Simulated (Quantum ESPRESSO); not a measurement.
# A series of single points on Pb

System: Pb (1 atom in the cell).
Method: Kohn-Sham DFT of a periodic cell, PBEsol, GBRV 1.5 PBEsol, no spin polarisation (Quantum ESPRESSO 7.5).

The 7 runs differ only in the geometry, by an even scaling of the cell at fixed fractional positions. The structure derives from an entry of the Crystallography Open Database.

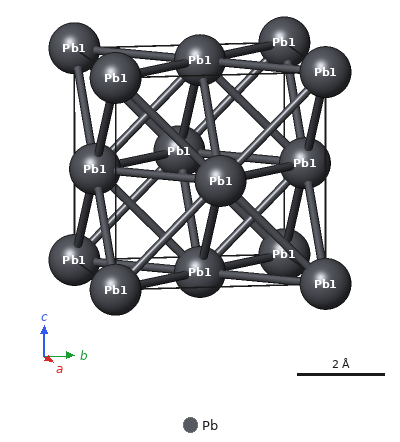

Figure 1. The structure of run 4 (ball-and-stick view of the cell 4 times as large as that of the calculation, set on its symmetry axes, seen slightly off an axis; atoms are numbered from 1 in the order of the input).

## Input of run 4
```
&CONTROL
  calculation = 'scf'
  prefix = 'pwscf'
  outdir = './tmp'
  pseudo_dir = './pseudo'
  tprnfor = .true.
  tstress = .true.
  disk_io = 'low'
/
&SYSTEM
  ibrav = 0
  nat = 1
  ntyp = 1
  ecutwfc = 45
  ecutrho = 360
  nbnd = 13
  occupations = 'smearing'
  smearing = 'fd'
  degauss = 0.00367493
/
&ELECTRONS
  conv_thr = 2d-10
  electron_maxstep = 120
  mixing_beta = 0.5
/
ATOMIC_SPECIES
Pb   207.2000 pb_pbesol_v1.uspp.F.UPF
CELL_PARAMETERS angstrom
   0.0000000000    2.4750200000    2.4750200000
   2.4750200000    0.0000000000    2.4750200000
   2.4750200000    2.4750200000    0.0000000000
ATOMIC_POSITIONS crystal
Pb     0.0000000000    0.0000000000    0.0000000000
K_POINTS automatic
9 9 9 0 0 0
```

## File pp_density.in of run 4
```
&INPUTPP
  prefix = 'pwscf'
  outdir = './tmp'
  filplot = 'density.dat'
  plot_num = 0
/
&PLOT
  nfile = 1
  filepp(1) = 'density.dat'
  iflag = 3
  output_format = 6
  fileout = 'density.cube'
/
```

## File pp_potential.in of run 4
```
&INPUTPP
  prefix = 'pwscf'
  outdir = './tmp'
  filplot = 'potential.dat'
  plot_num = 11
/
&PLOT
  nfile = 1
  filepp(1) = 'potential.dat'
  iflag = 3
  output_format = 6
  fileout = 'potential.cube'
/
```

Command:
```bash
OMP_NUM_THREADS=1 mpirun -n 2 pw.x -nk 2 -in pw.in > pw.out
OMP_NUM_THREADS=1 mpirun -n 1 pp.x -in pp_density.in > pp_density.out
OMP_NUM_THREADS=1 mpirun -n 1 pp.x -in pp_potential.in > pp_potential.out
```

Run 5 has the same physical settings and fractional positions; its lattice vectors (Å) are:
```
   0.000000    2.491411    2.491411
   2.491411    0.000000    2.491411
   2.491411    2.491411    0.000000
```

## Results, with one run withheld

```tsv
run	volume per atom (Å³)	free energy per atom, from the lowest run given (meV)	pressure (GPa)
1	28.503	10.32	2.48
2	29.110	2.93	1.24
3	29.716	0.00	0.15
4	30.323	0.95	−0.82
5	30.929	?	?
6	31.535	12.77	−2.41
7	32.142	22.84	−3.07
```

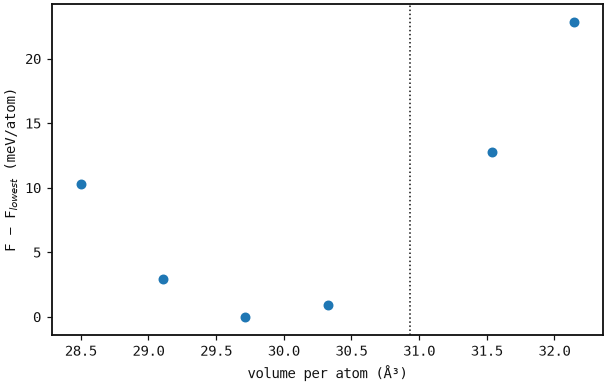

Figure 2. Free energy per atom of the runs given; the dotted line marks run 5.

Estimate the energy of run 5 from the others.

A cubic polynomial in V^(−2/3) (the Birch–Murnaghan form), fitted to the 6 runs given, misses them by at most 0.01 meV per atom. With x = V^(−2/3) − 0.10317 Å⁻², it reads F = 0.39361 − 1386.2 x + 9.4262e+05 x² + 6.0938e+06 x³ (meV per atom). At run 5 it gives 5.35 meV per atom, and the run itself gives 5.36. The slope of the fit gives a pressure −dF/dV of −1.58 GPa there, and the run prints −1.67 GPa. The two needn't agree exactly: the fit is approximate, and the printed stress carries an error of its own. The fit has its minimum at 29.859 Å³ per atom, where V d²F/dV² gives 49.2 GPa: the bulk modulus at this level, since symmetry fixes the shape and the positions.

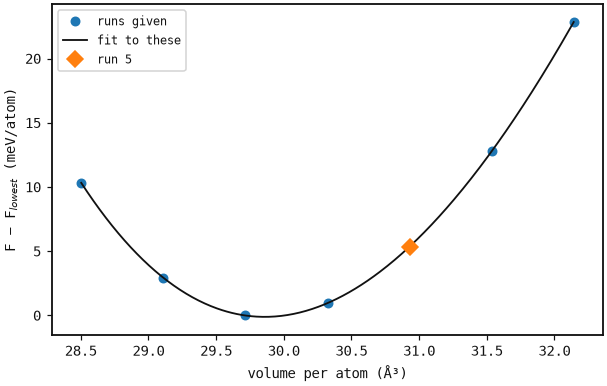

Figure 3. The fit and the withheld run.

## Some lines of the output (run 5)
```
[...]
     unit-cell volume          =     208.7194 (a.u.)^3
     number of k points=    35  Fermi-Dirac smearing, width (Ry)=  0.0037
     total energy              =    -163.88999141 Ry
     total energy              =    -163.89035117 Ry
     total energy              =    -163.89036745 Ry
     total energy              =    -163.89036844 Ry
     total energy              =    -163.89036881 Ry
     the Fermi energy is    10.6644 ev
!    total energy              =    -163.89036881 Ry
     The total energy is F=E-TS. E is the sum of the following terms:
     Computing stress (Cartesian axis) and pressure
          total   stress  (Ry/bohr**3)                   (kbar)     P=      -16.72
```

Notes on the run: negative rho. Spin–orbit coupling is left out, which matters for Pb.

Timing: 7 timed runs behind this (PBEsol single point) took 4.4 to 8.7 s of wall time each (median 5.3 s), on 2 MPI ranks of AMD EPYC 7R43 (Zen 3) or Arm Neoverse V2. The hosts were shared with other jobs.
